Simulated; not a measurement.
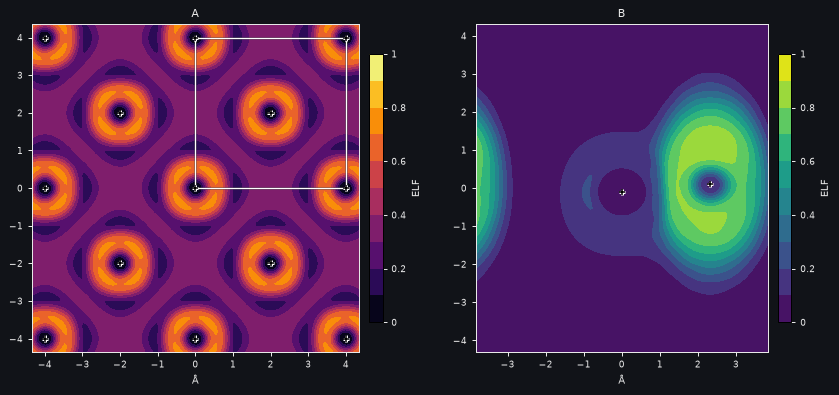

The ELF of 2 systems, each on a plane through atoms (crosses mark nuclei in the plane).

Theory: DFT PBEsol, scalar-relativistic, plane waves, PAW.

System 1: W, the (001) plane of the conventional cell. Space group Fm-3m.

```
W
1.0
     3.99799    0.00000    0.00000
     0.00000    3.99799    0.00000
     0.00000    0.00000    3.99799
W
4
Direct
  0.00000 0.00000 0.00000
  0.50000 0.50000 0.00000
  0.50000 0.00000 0.50000
  0.00000 0.50000 0.50000
```

System 2: ZnSe (slab), the (110) plane of the calculation cell, a cut from vacuum to vacuum. 

```
Zn Se
1.0
     4.03030    0.00000    0.00000
    -2.01515    3.49034    0.00000
     0.00000    0.00000   24.80091
Zn Se
1 1
Direct
  0.33333 0.66667 0.36896
  0.66667 0.33333 0.37700
```

Question: Which map belongs to which system?

Answer: Panel A is system 1, W: the plane holds W. W–W (2.83 Å): the ELF is about 0.35 at the midpoint. Panel B is system 2, ZnSe: the plane holds Zn and Se. Zn–Se (2.34 Å): the ELF is about 0.60 at the midpoint.

Of two timed runs behind this (PBEsol cell relaxation), the shorter took 9 s of wall time and the longer 9.3 s, on 1 to 4 threads of AMD EPYC 9R45 (Zen 5) or Intel Xeon Platinum 8259CL (Skylake/Cascade Lake). The hosts were shared with other jobs. The program was a development build.
